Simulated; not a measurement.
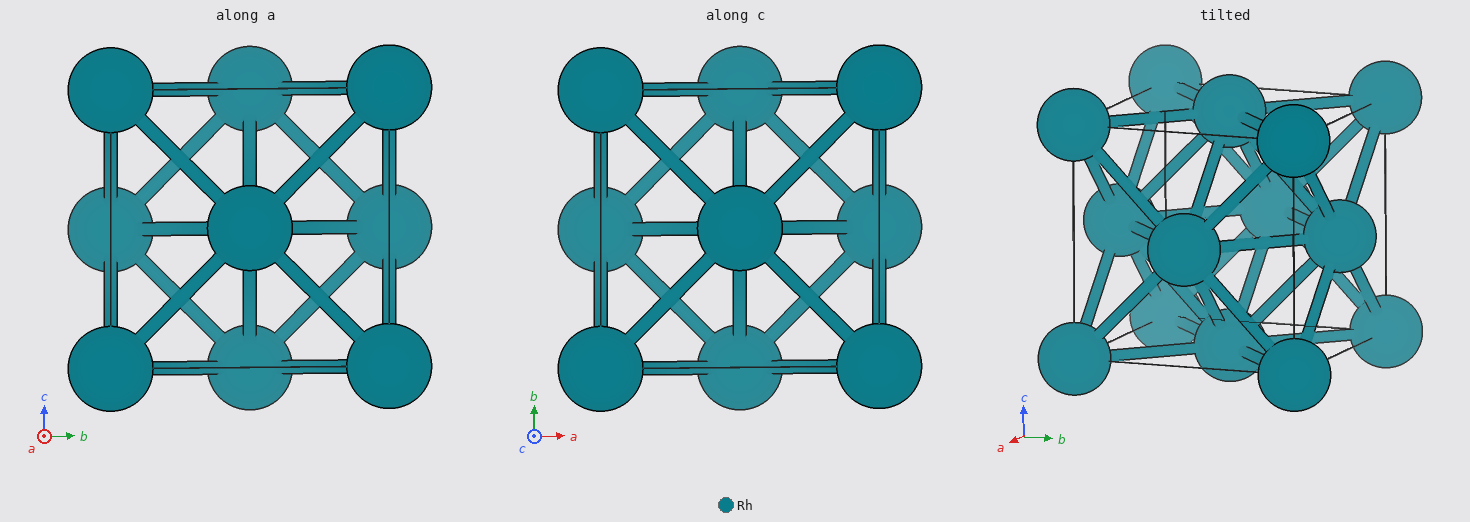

Ball-and-stick model, viewed along the a axis, along the c axis and slightly off an axis. Lines trace the edges of the drawn cell (a repeat of the simulation cell). Cell: a = 3.803 Å, b = 3.803 Å, c = 3.803 Å, α = 89.43°, β = 89.43°, γ = 89.43°.

The element is rhodium. Strictly the space group is R-3m (No. 166, within 0.01 Å). It is a distorted form of a face-centred cubic structure, space group Fm-3m (No. 225) within 0.25 Å: face-centred cubic (Cu type). The cell holds four atoms. Rh is surrounded by twelve Rh in a cuboctahedral arrangement at about 2.7 Å. The bonds build a three-dimensional framework.

The model was built from a structure as deposited in the Crystallography Open Database. The cell was then strained or its atoms displaced on purpose. It went into a calculation with the program.

At this level of theory the cell isn't at rest (stretched, at -5 GPa), so its distances can differ from those at equilibrium, the more so the softer the solid.

Time and hardware: the run behind this took 5.8 s (wall time) on one thread of Arm Neoverse V2, with a peak memory of 0.39 GiB. Command: `dft run input.yaml --threads 1 --pin off --max-ram 3072MiB --backend cpu --events-out ev --progress --plain --runs-dir out`. The host was shared with other jobs. The program was a development build.
